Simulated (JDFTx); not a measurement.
Geometry relaxation of Ta

The run: geometry relaxation of Ta (1 atom in the cell). Method and program: Kohn-Sham DFT of a periodic cell, PBE, SPMS-PBE-1.0, no spin polarisation (JDFTx 1.7.0 (patched build)).

The structure derives from an entry of the Crystallography Open Database.

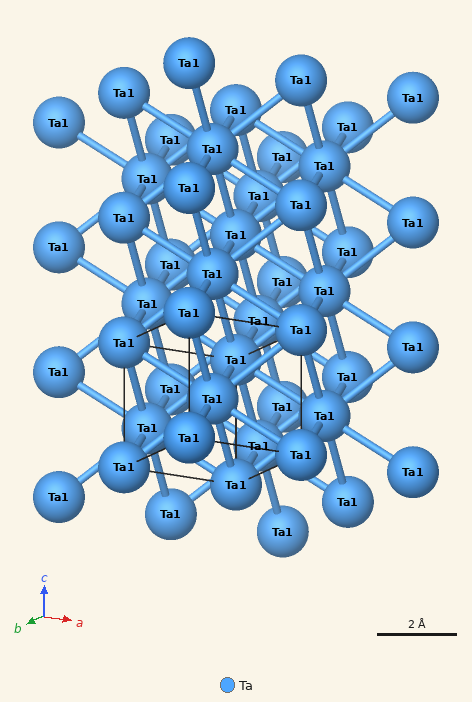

Fig. 1: The starting structure (ball-and-stick view of the cell 2 times as large as that of the calculation, set on its symmetry axes, repeated 2 × 2 × 3, seen at an oblique angle; atoms are numbered from 1 in the order of the input). An atom can appear more than once, as a periodic image. Near neighbours in the periodic cell (some may lie outside the picture): Ta has 8 Ta at 2.86 Å.

Key numbers

```json
{"quantity": "outcome", "value": "converged"}
{"quantity": "space group (tolerance 0.01 Å)", "value": "Im-3m (229)"}
{"quantity": "electrons treated", "value": "13"}
{"quantity": "free energy", "value": "−1623.2016 eV"}
{"quantity": "Fermi energy", "value": "17.961 eV"}
{"quantity": "gap on the k-point mesh", "value": "none (metallic)"}
{"quantity": "pressure", "value": "0.00 GPa"}
{"quantity": "final volume", "value": "18.33 Å³"}
{"quantity": "largest force (length of the vector) at the end", "value": "under 0.001 eV/Å"}
{"quantity": "final cell", "value": "a = 2.877 Å, b = 2.877 Å, c = 2.877 Å, α = 109.47°, β = 109.47°, γ = 109.47°"}
{"quantity": "hardware", "value": "1 thread of AMD EPYC (Zen 5), 32 GiB of memory available, shared host"}
{"quantity": "wall time", "value": "32 s"}
{"quantity": "peak memory", "value": "0.08 GiB"}
```

Remarks

Spin–orbit coupling is left out, which matters for Ta.

The input
```
include Ta.lattice
coords-type Lattice
include Ta.ionpos

ion-species pseudo/Ta.upf
elec-cutoff 40
elec-ex-corr gga-PBE
kpoint-folding 9 9 9
elec-smearing Fermi 0.0018374661
elec-n-bands 12
electronic-SCF nIterations 100 energyDiffThreshold 1e-09
electronic-minimize nIterations 30 energyDiffThreshold 1e-7
forces-output-coords Cartesian
lattice-minimize nIterations 40 energyDiffThreshold 1e-6

dump-name run.$VAR
dump End Ecomponents EigStats BandEigs Kpoints Forces Stress ElecDensity Dtot KEdensity
```

File Ta.lattice
```
lattice \
   -3.1204669551     3.1204669551     3.1204669551 \
    3.1204669551    -3.1204669551     3.1204669551 \
    3.1204669551     3.1204669551    -3.1204669551
```

File Ta.ionpos
```
ion Ta     0.0000000000     0.0000000000     0.0000000000 1
```

Launched with:
```bash
jdftx -c 1 -i Ta.in -o Ta.out
```

Output
```
*************** JDFTx 1.7.0 (patched build) ***************

Input parsed successfully to the following command list (including defaults):
[... the input with its defaults ...]

---------- Setting up symmetries ----------

Found 48 point-group symmetries of the bravais lattice
Found 48 space-group symmetries with basis
Applied RMS atom displacement 0 bohrs to make symmetries exact.

---------- Initializing the Grid ----------
R =
[     -3.12047      3.12047      3.12047  ]
[      3.12047     -3.12047      3.12047  ]
[      3.12047      3.12047     -3.12047  ]
unit cell volume = 121.54
G =
[ 4.28637e-17    1.00677    1.00677  ]
[    1.00677 4.28637e-17    1.00677  ]
[    1.00677    1.00677 4.28637e-17  ]
Minimum fftbox size, Smin = [  32  32  32  ]
Chosen fftbox size, S = [  32  32  32  ]

---------- Exchange Correlation functional ----------
Initalized PBE GGA exchange.
Initalized PBE GGA correlation.

---------- Setting up pseudopotentials ----------
Width of ionic core gaussian charges (only for fluid interactions / plotting) set to 0

Reading pseudopotential file 'pseudo/Ta.upf':
  'Ta' pseudopotential, 'PBE' functional
  Generated using ONCVPSP code by D. R. Hamann
  13 valence electrons, 4 orbitals, 8 projectors, 1001 radial grid points, with lMax = 3
    5S    l: 0   occupation:  2.0   eigenvalue: -2.682801
    5P    l: 1   occupation:  6.0   eigenvalue: -1.447890
    5D    l: 2   occupation:  3.0   eigenvalue: -0.131962
    6S    l: 0   occupation:  2.0   eigenvalue: -0.200010
  Core radius for overlap checks: 2.52 bohrs.

Initialized 1 species with 1 total atoms.

Folded 1 k-points by 9x9x9 to 729 k-points.

---------- Setting up k-points, bands, fillings ----------
Reduced to 35 k-points under symmetry.
Computing the number of bands and number of electrons
Calculating initial fillings.
nElectrons:  13.000000   nBands: 12   nStates: 35

----- Setting up reduced wavefunction bases (one per k-point) -----
average nbasis = 1468.953 , ideal nbasis = 1468.597

---------- Setting up ewald sum ----------
Optimum gaussian width for ewald sums = 1.948352 bohr.
Real space sum over 2197 unit cells with max indices [  6  6  6  ]
Reciprocal space sum over 2197 terms with max indices [  6  6  6  ]

---------- Allocating electronic variables ----------
Initializing wave functions:  linear combination of atomic orbitals
Note: number of bands (12) exceeds available atomic orbitals (10)
Ta pseudo-atom occupations:   s ( 2 2 )  p ( 6 )  d ( 3 )
	FillingsUpdate:  mu: +0.683385202  nElectrons: 13.000000
LCAOMinimize: Iter:   0  F: -59.6341709441726024  |grad|_K:  3.927e-04  alpha:  1.000e+00
	FillingsUpdate:  mu: +0.685056839  nElectrons: 13.000000
LCAOMinimize: Iter:   1  F: -59.6344779307702737  |grad|_K:  5.008e-06  alpha:  7.864e-01  linmin:  4.938e-02  cgtest: -2.941e-01
	FillingsUpdate:  mu: +0.685054676  nElectrons: 13.000000
LCAOMinimize: Iter:   2  F: -59.6344779880541438  |grad|_K:  1.486e-06  alpha:  1.002e+00  linmin: -3.465e-04  cgtest:  3.117e-01
LCAOMinimize: Encountered beta<0, resetting CG.
	FillingsUpdate:  mu: +0.685048357  nElectrons: 13.000000
LCAOMinimize: Iter:   3  F: -59.6344779923983879  |grad|_K:  1.709e-08  alpha:  7.813e-01  linmin: -1.172e-03  cgtest:  7.354e-03
LCAOMinimize: Converged (|Delta F|<1.000000e-06 for 2 iters).

--------- Lattice Minimization ---------

-------- Electronic minimization -----------
Will mix electronic density at each iteration.
	FillingsUpdate:  mu: +0.685048357  nElectrons: 13.000000
	FillingsUpdate:  mu: +0.677434767  nElectrons: 13.000000
SCF: Cycle:  0   F: -59.650799298109149   dF: -1.632e-02   |Residual|: 2.822e-02   |deigs|: 6.454e-02
	FillingsUpdate:  mu: +0.674975160  nElectrons: 13.000000
SCF: Cycle:  1   F: -59.651354341839145   dF: -5.550e-04   |Residual|: 1.213e-02   |deigs|: 6.249e-03
	FillingsUpdate:  mu: +0.673398593  nElectrons: 13.000000
SCF: Cycle:  2   F: -59.651443433383484   dF: -8.909e-05   |Residual|: 2.447e-03   |deigs|: 3.759e-03
	FillingsUpdate:  mu: +0.673521213  nElectrons: 13.000000
SCF: Cycle:  3   F: -59.651443912594104   dF: -4.792e-07   |Residual|: 5.213e-04   |deigs|: 5.469e-04
	FillingsUpdate:  mu: +0.673456450  nElectrons: 13.000000
SCF: Cycle:  4   F: -59.651444190136885   dF: -2.775e-07   |Residual|: 1.368e-04   |deigs|: 2.744e-04
	FillingsUpdate:  mu: +0.673441717  nElectrons: 13.000000
SCF: Cycle:  5   F: -59.651444196576179   dF: -6.439e-09   |Residual|: 9.337e-05   |deigs|: 1.919e-04
	FillingsUpdate:  mu: +0.673450449  nElectrons: 13.000000
SCF: Cycle:  6   F: -59.651444203458887   dF: -6.883e-09   |Residual|: 8.940e-06   |deigs|: 1.806e-04
	FillingsUpdate:  mu: +0.673453034  nElectrons: 13.000000
SCF: Cycle:  7   F: -59.651444202802587   dF: +6.563e-10   |Residual|: 4.252e-05   |deigs|: 1.881e-04
	FillingsUpdate:  mu: +0.673450489  nElectrons: 13.000000
SCF: Cycle:  8   F: -59.651444203683134   dF: -8.805e-10   |Residual|: 2.745e-06   |deigs|: 1.882e-04
	FillingsUpdate:  mu: +0.673450475  nElectrons: 13.000000
SCF: Cycle:  9   F: -59.651444203704102   dF: -2.097e-11   |Residual|: 2.188e-06   |deigs|: 1.900e-04
SCF: Converged (|Delta E|<1.000000e-09 for 2 iters).

Setting wave functions to eigenvectors of Hamiltonian
# Lattice vectors:
R =
[     -3.12047      3.12047      3.12047  ]
[      3.12047     -3.12047      3.12047  ]
[      3.12047      3.12047     -3.12047  ]
unit cell volume = 121.54

# Strain tensor in Cartesian coordinates:
[            0            0            0  ]
[            0            0            0  ]
[            0            0            0  ]

# Stress tensor in Cartesian coordinates [Eh/a0^3]:
[ -0.000107467            0            0  ]
[            0 -0.000107467            0  ]
[            0            0 -0.000107467  ]

# Ionic positions in lattice coordinates:
ion Ta   0.000000000000000   0.000000000000000   0.000000000000000 1

# Forces in Cartesian coordinates:
force Ta  -0.000000000000000   0.000000000000000  -0.000000000000000 1

# Energy components:
   Eewald =      -49.2739117106956215
       EH =        7.7889624943243563
     Eloc =      -20.4549030595391805
      Enl =       -6.0452442477542556
      Exc =      -14.7902173989182817
 Exc_core =        5.8592962318705082
       KE =       17.2652583113524898
-------------------------------------
     Etot =      -59.6507593793599895
       TS =        0.0006848243441142
-------------------------------------
        F =      -59.6514442037041022

LatticeMinimize: Iter:   0  F: -59.651444203704102  |grad|_K:  4.567e-03

#--- Lowdin population analysis ---
# oxidation-state Ta +0.082

-------- Electronic minimization -----------
Will mix electronic density at each iteration.
	FillingsUpdate:  mu: +0.673450475  nElectrons: 13.000000
	FillingsUpdate:  mu: +0.672233696  nElectrons: 13.000000
SCF: Cycle:  0   F: -59.651464065529488   dF: -1.273e-06   |Residual|: 2.633e-04   |deigs|: 1.121e-04
	FillingsUpdate:  mu: +0.672221289  nElectrons: 13.000000
SCF: Cycle:  1   F: -59.651464080227669   dF: -1.470e-08   |Residual|: 1.350e-04   |deigs|: 1.198e-04
	FillingsUpdate:  mu: +0.672209562  nElectrons: 13.000000
SCF: Cycle:  2   F: -59.651464085070813   dF: -4.843e-09   |Residual|: 1.818e-05   |deigs|: 1.377e-04
	FillingsUpdate:  mu: +0.672211331  nElectrons: 13.000000
SCF: Cycle:  3   F: -59.651464085381200   dF: -3.104e-10   |Residual|: 7.849e-06   |deigs|: 8.572e-05
	FillingsUpdate:  mu: +0.672211328  nElectrons: 13.000000
SCF: Cycle:  4   F: -59.651464085403283   dF: -2.208e-11   |Residual|: 1.912e-06   |deigs|: 3.835e-05
SCF: Converged (|Delta E|<1.000000e-09 for 2 iters).

Setting wave functions to eigenvectors of Hamiltonian
LatticeMinimize: 	Wolfe criterion not satisfied: alpha: 1  (E-E0)/|gdotd0|: -0.953147  gdotd/gdotd0: 0.906983 (taking cubic step)

-------- Electronic minimization -----------
Will mix electronic density at each iteration.
	FillingsUpdate:  mu: +0.672211328  nElectrons: 13.000000
	FillingsUpdate:  mu: +0.669782913  nElectrons: 13.000000
SCF: Cycle:  0   F: -59.651497979103446   dF: -5.075e-06   |Residual|: 5.382e-04   |deigs|: 1.610e-05
	FillingsUpdate:  mu: +0.669757808  nElectrons: 13.000000
SCF: Cycle:  1   F: -59.651498025372270   dF: -4.627e-08   |Residual|: 2.670e-04   |deigs|: 4.558e-05
	FillingsUpdate:  mu: +0.669734024  nElectrons: 13.000000
SCF: Cycle:  2   F: -59.651498047481994   dF: -2.211e-08   |Residual|: 4.009e-05   |deigs|: 4.253e-05
	FillingsUpdate:  mu: +0.669734331  nElectrons: 13.000000
SCF: Cycle:  3   F: -59.651498048361823   dF: -8.798e-10   |Residual|: 3.906e-05   |deigs|: 8.186e-06
	FillingsUpdate:  mu: +0.669734349  nElectrons: 13.000000
SCF: Cycle:  4   F: -59.651498048310920   dF: +5.090e-11   |Residual|: 3.955e-05   |deigs|: 8.041e-06
	FillingsUpdate:  mu: +0.669739026  nElectrons: 13.000000
SCF: Cycle:  5   F: -59.651498048883660   dF: -5.727e-10   |Residual|: 4.162e-05   |deigs|: 4.069e-05
	FillingsUpdate:  mu: +0.669739751  nElectrons: 13.000000
SCF: Cycle:  6   F: -59.651498048749502   dF: +1.342e-10   |Residual|: 3.695e-05   |deigs|: 1.779e-05
	FillingsUpdate:  mu: +0.669734737  nElectrons: 13.000000
SCF: Cycle:  7   F: -59.651498048422404   dF: +3.271e-10   |Residual|: 5.297e-05   |deigs|: 2.013e-05
	FillingsUpdate:  mu: +0.669738086  nElectrons: 13.000000
SCF: Cycle:  8   F: -59.651498048968648   dF: -5.462e-10   |Residual|: 7.330e-06   |deigs|: 1.459e-05
	FillingsUpdate:  mu: +0.669738129  nElectrons: 13.000000
SCF: Cycle:  9   F: -59.651498048971916   dF: -3.268e-12   |Residual|: 8.315e-06   |deigs|: 3.215e-06
SCF: Converged (|Delta E|<1.000000e-09 for 2 iters).

Setting wave functions to eigenvectors of Hamiltonian
# Lattice vectors:
R =
[     -3.12545      3.12545      3.12545  ]
[      3.12545     -3.12545      3.12545  ]
[      3.12545      3.12545     -3.12545  ]
unit cell volume = 122.123

# Strain tensor in Cartesian coordinates:
[   0.00159755            0            0  ]
[            0   0.00159755            0  ]
[            0            0   0.00159755  ]

# Stress tensor in Cartesian coordinates [Eh/a0^3]:
[ -7.73521e-05            0            0  ]
[            0 -7.73521e-05            0  ]
[            0            0 -7.73521e-05  ]

# Ionic positions in lattice coordinates:
ion Ta   0.000000000000000   0.000000000000000   0.000000000000000 1

# Forces in Cartesian coordinates:
force Ta   0.000000000000000   0.000000000000000   0.000000000000000 1

# Energy components:
   Eewald =      -49.1953195834844337
       EH =        7.8165180617609167
     Eloc =      -20.5558773363774030
      Enl =       -6.0444356389613167
      Exc =      -14.7871491538245738
 Exc_core =        5.8592962847961312
       KE =       17.2561602703796382
-------------------------------------
     Etot =      -59.6508070957110448
       TS =        0.0006909532608719
-------------------------------------
        F =      -59.6514980489719164

LatticeMinimize: Iter:   1  F: -59.651498048971916  |grad|_K:  3.303e-03  alpha:  3.000e+00  linmin: -1.000e+00

#--- Lowdin population analysis ---
# oxidation-state Ta +0.083

-------- Electronic minimization -----------
Will mix electronic density at each iteration.
	FillingsUpdate:  mu: +0.669738129  nElectrons: 13.000000
	FillingsUpdate:  mu: +0.660653825  nElectrons: 13.000000
SCF: Cycle:  0   F: -59.651556386417759   dF: -7.022e-05   |Residual|: 2.045e-03   |deigs|: 3.293e-05
	FillingsUpdate:  mu: +0.660556855  nElectrons: 13.000000
SCF: Cycle:  1   F: -59.651557066366756   dF: -6.799e-07   |Residual|: 9.853e-04   |deigs|: 1.769e-04
	FillingsUpdate:  mu: +0.660479110  nElectrons: 13.000000
SCF: Cycle:  2   F: -59.651557237521800   dF: -1.712e-07   |Residual|: 1.062e-04   |deigs|: 1.304e-04
	FillingsUpdate:  mu: +0.660485118  nElectrons: 13.000000
SCF: Cycle:  3   F: -59.651557242596212   dF: -5.074e-09   |Residual|: 3.959e-05   |deigs|: 1.527e-05
	FillingsUpdate:  mu: +0.660483655  nElectrons: 13.000000
SCF: Cycle:  4   F: -59.651557242954176   dF: -3.580e-10   |Residual|: 9.844e-06   |deigs|: 1.815e-06
	FillingsUpdate:  mu: +0.660484020  nElectrons: 13.000000
SCF: Cycle:  5   F: -59.651557243007119   dF: -5.294e-11   |Residual|: 1.514e-06   |deigs|: 5.940e-07
SCF: Converged (|Delta E|<1.000000e-09 for 2 iters).

Setting wave functions to eigenvectors of Hamiltonian
# Lattice vectors:
R =
[     -3.13799      3.13799      3.13799  ]
[      3.13799     -3.13799      3.13799  ]
[      3.13799      3.13799     -3.13799  ]
unit cell volume = 123.598

# Strain tensor in Cartesian coordinates:
[   0.00561396            0            0  ]
[            0   0.00561396            0  ]
[            0            0   0.00561396  ]

# Stress tensor in Cartesian coordinates [Eh/a0^3]:
[ -3.39112e-06            0            0  ]
[            0 -3.39112e-06            0  ]
[            0            0 -3.39112e-06  ]

# Ionic positions in lattice coordinates:
ion Ta   0.000000000000000   0.000000000000000   0.000000000000000 1

# Forces in Cartesian coordinates:
force Ta   0.000000000000000  -0.000000000000000  -0.000000000000000 1

# Energy components:
   Eewald =      -48.9988340082181466
       EH =        7.8856939991394732
     Eloc =      -20.8086549524566458
      Enl =       -6.0424462475374341
      Exc =      -14.7795089630399694
 Exc_core =        5.8592962089139196
       KE =       17.2335962251064920
-------------------------------------
     Etot =      -59.6508577380923128
       TS =        0.0006995049148075
-------------------------------------
        F =      -59.6515572430071188

LatticeMinimize: Iter:   2  F: -59.651557243007119  |grad|_K:  1.466e-04  alpha:  1.000e+00  linmin: -1.000e+00

#--- Lowdin population analysis ---
# oxidation-state Ta +0.087

-------- Electronic minimization -----------
Will mix electronic density at each iteration.
	FillingsUpdate:  mu: +0.660484020  nElectrons: 13.000000
	FillingsUpdate:  mu: +0.660094889  nElectrons: 13.000000
SCF: Cycle:  0   F: -59.651557324401658   dF: -9.828e-08   |Residual|: 8.358e-05   |deigs|: 3.675e-07
	FillingsUpdate:  mu: +0.660090222  nElectrons: 13.000000
SCF: Cycle:  1   F: -59.651557358591603   dF: -3.419e-08   |Residual|: 4.414e-05   |deigs|: 9.373e-06
	FillingsUpdate:  mu: +0.660087934  nElectrons: 13.000000
SCF: Cycle:  2   F: -59.651557358924840   dF: -3.332e-10   |Residual|: 6.258e-06   |deigs|: 2.979e-06
	FillingsUpdate:  mu: +0.660087635  nElectrons: 13.000000
SCF: Cycle:  3   F: -59.651557358997103   dF: -7.226e-11   |Residual|: 2.329e-06   |deigs|: 6.759e-07
SCF: Converged (|Delta E|<1.000000e-09 for 2 iters).

Setting wave functions to eigenvectors of Hamiltonian
# Lattice vectors:
R =
[     -3.13853      3.13853      3.13853  ]
[      3.13853     -3.13853      3.13853  ]
[      3.13853      3.13853     -3.13853  ]
unit cell volume = 123.662

# Strain tensor in Cartesian coordinates:
[    0.0057871            0            0  ]
[            0    0.0057871            0  ]
[            0            0    0.0057871  ]

# Stress tensor in Cartesian coordinates [Eh/a0^3]:
[ -2.25456e-07            0            0  ]
[            0 -2.25456e-07            0  ]
[            0            0 -2.25456e-07  ]

# Ionic positions in lattice coordinates:
ion Ta   0.000000000000000   0.000000000000000   0.000000000000000 1

# Forces in Cartesian coordinates:
force Ta   0.000000000000000   0.000000000000000   0.000000000000000 1

# Energy components:
   Eewald =      -48.9903993952414609
       EH =        7.8886777315814394
     Eloc =      -20.8195247735770899
      Enl =       -6.0423631486174081
      Exc =      -14.7791830812750806
 Exc_core =        5.8592962131805724
       KE =       17.2326387583315928
-------------------------------------
     Etot =      -59.6508576956174466
       TS =        0.0006996633796558
-------------------------------------
        F =      -59.6515573589971027

LatticeMinimize: Iter:   3  F: -59.651557358997103  |grad|_K:  9.749e-06  alpha:  1.000e+00  linmin: -1.000e+00

#--- Lowdin population analysis ---
# oxidation-state Ta +0.087

-------- Electronic minimization -----------
Will mix electronic density at each iteration.
	FillingsUpdate:  mu: +0.660087635  nElectrons: 13.000000
	FillingsUpdate:  mu: +0.660063031  nElectrons: 13.000000
SCF: Cycle:  0   F: -59.651557359214692   dF: -1.718e-10   |Residual|: 5.579e-06   |deigs|: 3.104e-07
	FillingsUpdate:  mu: +0.660062691  nElectrons: 13.000000
SCF: Cycle:  1   F: -59.651557359596310   dF: -3.816e-10   |Residual|: 2.923e-06   |deigs|: 3.222e-06
SCF: Converged (|Delta E|<1.000000e-09 for 2 iters).

Setting wave functions to eigenvectors of Hamiltonian
# Lattice vectors:
R =
[     -3.13856      3.13856      3.13856  ]
[      3.13856     -3.13856      3.13856  ]
[      3.13856      3.13856     -3.13856  ]
unit cell volume = 123.666

# Strain tensor in Cartesian coordinates:
[   0.00579811            0            0  ]
[            0   0.00579811            0  ]
[            0            0   0.00579811  ]

# Stress tensor in Cartesian coordinates [Eh/a0^3]:
[ -8.31608e-08            0            0  ]
[            0 -8.31608e-08            0  ]
[            0            0 -8.31608e-08  ]

# Ionic positions in lattice coordinates:
ion Ta   0.000000000000000   0.000000000000000   0.000000000000000 1

# Forces in Cartesian coordinates:
force Ta  -0.000000000000000  -0.000000000000000  -0.000000000000000 1

# Energy components:
   Eewald =      -48.9898630821754111
       EH =        7.8888634492751120
     Eloc =      -20.8202095445893711
      Enl =       -6.0423569758107076
      Exc =      -14.7791616299028146
 Exc_core =        5.8592962135027173
       KE =       17.2325738830214945
-------------------------------------
     Etot =      -59.6508576866789824
       TS =        0.0006996729173281
-------------------------------------
        F =      -59.6515573595963104

LatticeMinimize: Iter:   4  F: -59.651557359596310  |grad|_K:  3.596e-06  alpha:  1.000e+00  linmin: -1.000e+00
LatticeMinimize: Converged (|Delta F|<1.000000e-06 for 2 iters).

#--- Lowdin population analysis ---
# oxidation-state Ta +0.087

Dumping 'run.eigStats' ...
	eMin: -1.810849 at state 0 ( [ +0.000000 +0.000000 +0.000000 ] spin 0 )
	HOMO: +0.659875 at state 2 ( [ +0.000000 +0.000000 +0.222222 ] spin 0 )
	mu  : +0.660063
	LUMO: +0.660379 at state 5 ( [ +0.000000 +0.111111 +0.111111 ] spin 0 )
	eMax: +1.355750 at state 26 ( [ +0.222222 +0.222222 -0.222222 ] spin 0 )
	HOMO-LUMO gap: +0.000504
	Optical gap  : +0.002722 at state 5 ( [ +0.000000 +0.111111 +0.111111 ] spin 0 )
Done!
```

Trajectory as extended XYZ (Å, eV, eV/Å), 5 frames, from step=0 to step=4
```
1
Lattice="-1.6513 1.6513 1.6513 1.6513 -1.6513 1.6513 1.6513 1.6513 -1.6513" Properties=species:S:1:pos:R:3:forces:R:3 step=0 energy=-1623.19849
Ta    0.0000    0.0000    0.0000    0.0000   0.0000   0.0000
1
Lattice="-1.6539 1.6539 1.6539 1.6539 -1.6539 1.6539 1.6539 1.6539 -1.6539" Properties=species:S:1:pos:R:3:forces:R:3 step=1 energy=-1623.19995
Ta    0.0000    0.0000    0.0000    0.0000   0.0000   0.0000
1
Lattice="-1.6606 1.6606 1.6606 1.6606 -1.6606 1.6606 1.6606 1.6606 -1.6606" Properties=species:S:1:pos:R:3:forces:R:3 step=2 energy=-1623.20156
Ta    0.0000    0.0000    0.0000    0.0000   0.0000   0.0000
1
Lattice="-1.6608 1.6608 1.6608 1.6608 -1.6608 1.6608 1.6608 1.6608 -1.6608" Properties=species:S:1:pos:R:3:forces:R:3 step=3 energy=-1623.20157
Ta    0.0000    0.0000    0.0000    0.0000   0.0000   0.0000
1
Lattice="-1.6609 1.6609 1.6609 1.6609 -1.6609 1.6609 1.6609 1.6609 -1.6609" Properties=species:S:1:pos:R:3:forces:R:3 step=4 energy=-1623.20157
Ta    0.0000    0.0000    0.0000    0.0000   0.0000   0.0000
```
